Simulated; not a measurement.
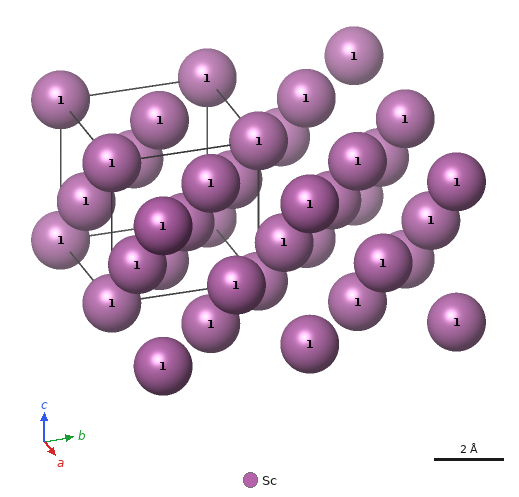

Reference structure: a symmetric starting cell of Sc. Style: spheres-only. Shown: the conventional cell (4 times the calculation's cell), repeated 2 × 2 × 1 with one cell outlined, from a free direction. Lengths and directions refer to the drawn axes.

These are results of DFT PBE, scalar-relativistic, plane waves, PAW, not measurements. (plane-wave cutoff 420 eV; k-point mesh 14 × 14 × 14; occupations gaussian; smearing width 0.1 eV; no spin polarisation)

The variant: The cell is strained by +0.7 % along b, −1.2 % roughly along c, none along the third axis (volume −0.6 %), the atoms keeping their fractional coordinates. No relaxation follows. The starting cell wasn't computed here and needn't be at equilibrium, so the pressure needn't be due to the change alone.

The input:
```yaml
crystal:
  lattice:
    - [0.00299706, 2.28534907, 2.243140475]
    - [2.272021235, 0.0, 2.246137535]
    - [2.269024175, 2.28534907, 0.00299706]
  atoms:
    - { symbol: Sc, position: [0.0, 0.0, 0.0] }
basis:
  ecutwfc: 420
kpoints:
  mp_grid: { grid: [14, 14, 14] }
hamiltonian:
  xc: pbe
scf:
  occupations: { method: gaussian, width: 0.1 }
output:
  forces: true
  stress: true
  eigenvalues: true
```

Command:
```bash
dft run input.yaml --threads 1 --pin off --max-ram 1331MiB --backend cpu --events-out ev --progress --plain --runs-dir out
```

**What does the calculation give for the changed structure?**

Some distances before and after: Sc–Sc 3.211 → 3.186 to 3.220 Å. The space group (tolerance 0.01 Å) goes from Fm-3m (No. 225) to Fmmm (No. 69). The pressure is 3.2 GPa (not all of it need come from the change, since the unchanged cell can be under pressure at this level too). The principal stresses (compression positive) are 3.6 GPa along [−1 0 3], 3.2 GPa along [3 0 1], 3.0 GPa along b. All forces vanish by symmetry.

The PBE single point behind this needed 18 s on one thread (processor not recorded). The program was a development build.
